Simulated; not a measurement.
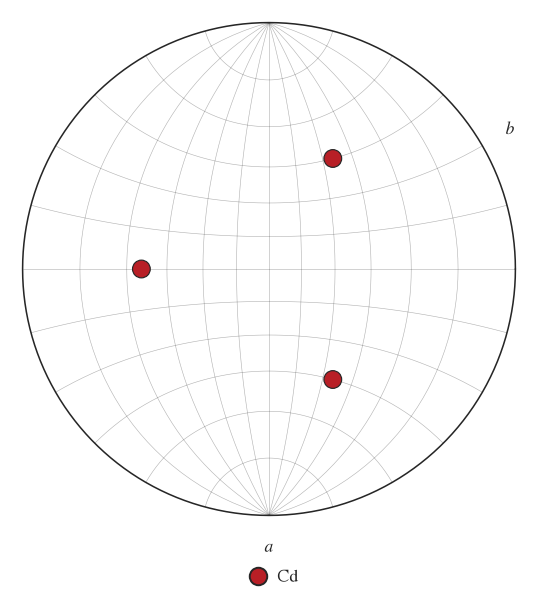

Crystal: CdI₂, coordinates from a relaxation with DFT PBE+D3(BJ), scalar-relativistic, plane waves, PAW. Directions from one iodine atom at (2/3, 1/3, 0.937) to its bonded neighbours, in stereographic projection down c (filled: above the plane of the page or in it, open: below). All values are computed from the atomic coordinates in the standard setting (tolerance 0.002 Å).

Neighbours are counted up to 3.45 Å for Cd.

```
Cd I
1.0
     4.24114    0.00000    0.00000
    -2.12057    3.67294    0.00000
     0.00000    0.00000   27.32099
Cd I
4 8
Direct
  0.33333 0.66667 0.75003
  0.33333 0.66667 0.99995
  0.66667 0.33333 0.25003
  0.66667 0.33333 0.49995
  0.33333 0.66667 0.18670
  0.00000 0.00000 0.81338
  0.00000 0.00000 0.06332
  0.66667 0.33333 0.93663
  0.66667 0.33333 0.68670
  0.00000 0.00000 0.31338
  0.33333 0.66667 0.43663
  0.00000 0.00000 0.56332
```

How many neighbours are there, and at what angles?

Answer. 3: 3 Cd at 3.00 Å. Angles between bonds: 90° (3×).

What is the site's symmetry in the crystal?

Answer. Point group 3m (C3v), order 6: one threefold axis, three mirror planes. In P6_3mc (No. 186) this is Wyckoff position 2b.

The PBE+D3(BJ) cell relaxation behind this (12 atoms in its input) took 4.1 min (wall time) on one thread (processor not recorded). The command was `dft run input.yaml --threads 1 --pin off --max-ram 3072MiB --backend cpu --events-out ev --progress --plain --runs-dir out`. The program was a development build.
